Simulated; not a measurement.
W₃N₄

Input file:

```
crystal:
  lattice:
    - [4.1802152799, 0.0, -0.2926150696]
    - [0.0, 4.1802152799, 0.0]
    - [-0.2926150696, 0.0, 4.1802152799]
  atoms:
    - { symbol: W, position: [0.5, 0.5, 0.0] }
    - { symbol: W, position: [0.0, 0.5, 0.5] }
    - { symbol: W, position: [0.5, 0.0, 0.5] }
    - { symbol: "N", position: [0.5, 0.5, 0.5] }
    - { symbol: "N", position: [0.5, 0.0, 0.0] }
    - { symbol: "N", position: [0.0, 0.5, 0.0] }
    - { symbol: "N", position: [0.0, 0.0, 0.5] }
basis:
  ecutwfc: 520.0
kpoints:
  mp_grid: { grid: [10, 10, 10] }
hamiltonian:
  xc: pbesol
  pseudopotentials: { kind: paw, paw: { folder: soft_1 } }
scf:
  occupations: { method: gaussian, width: 0.15 }
output:
  forces: true
  stress: true
  eigenvalues: true
  write_density: true
  write_potential: true
  elf: true
  volumetric_format: npy
```

Launched as:

```sh
dft run input.yaml --threads 4 --pin off --max-ram 8192MiB --backend cpu --events-out ev --progress --plain --runs-dir out
```

Below, planes, directions and counts refer to the conventional cell (a = 5.50 Å, b = 6.33 Å, c = 4.18 Å, α = 90.00°, β = 90.00°, γ = 90.00°).

Space group Cmmm; changed on purpose from its base cell (engineering shear strain xz -0.1400, normal strain along z +0.0000); PAW files of the earlier set (soft_1).

Theory: DFT PBEsol, scalar-relativistic, plane waves, PAW.

In a PAW calculation such maps are meaningful between the atoms, not at the nuclei.

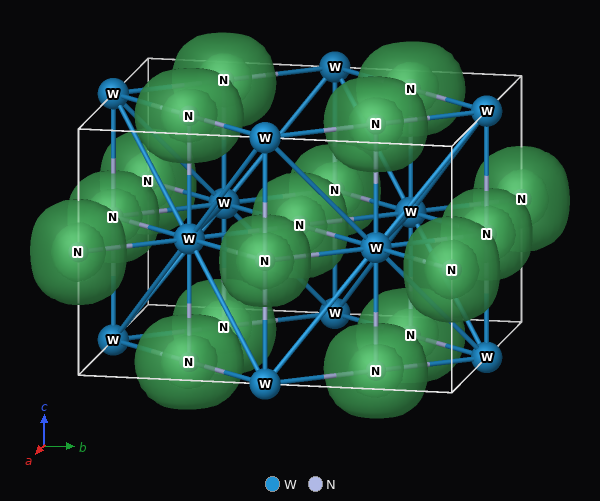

Figure 1. Isosurface of the ELF at 0.7 (green), seen slightly off an axis. Only the valence region is drawn (cores and ρ < 0.01 e/Å³ removed). Sticks mark near contacts.

> What do the ELF domains correspond to?

The ELF exceeds this value in eight regions wrapped around N (the valence shell of each), counted in one cell of 14 atoms. Any copies at cell faces, edges or corners count once. Profiles from the grid: W–N (2.09 Å): the ELF peaks at about 0.80 in the valence shell of N, 0.6 Å from its nucleus, and is about 0.20 at the midpoint. W–W (2.75 Å): the ELF is about 0.35 at the midpoint.

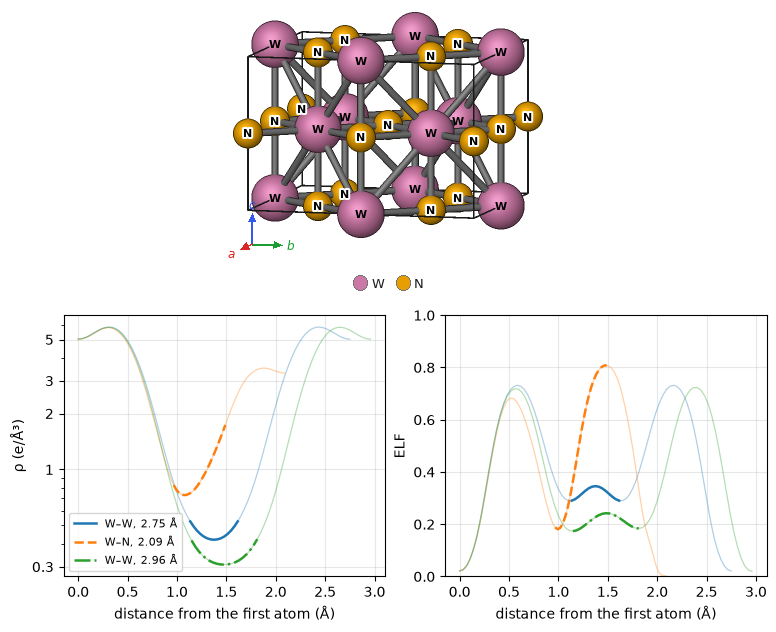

Figure 2. Valence charge density (pseudo) and ELF along straight lines between neighbouring atoms. Thin, pale parts lie inside the atomic spheres. The structure is drawn too.

> Compare the contacts.

W–W (2.75 Å): ρ at the midpoint is about 0.42 e/Å³; the ELF is about 0.35 at the midpoint.
W–N (2.09 Å): the density is about 0.73 e/Å³ at the midpoint; the ELF peaks at about 0.80 in the valence shell of N, 0.6 Å from its nucleus, and is about 0.20 at the midpoint.
W–W (2.96 Å): ρ at the midpoint is about 0.31 e/Å³; the ELF is about 0.25 at the midpoint: no shared electron pair shows on this line.

> Does the calculation make it a metal, or give it a gap?

It has no gap at the Fermi level in this calculation; for some compounds with open d or f shells that is a failure of the functional, or of the magnetic order tried, and not a property.

The PBEsol single point behind this (7 atoms in its input) needed 26 s on 4 threads of Arm Neoverse N1, with a peak memory of 0.74 GiB. The host was shared, so the time is rough. The program was a development build.
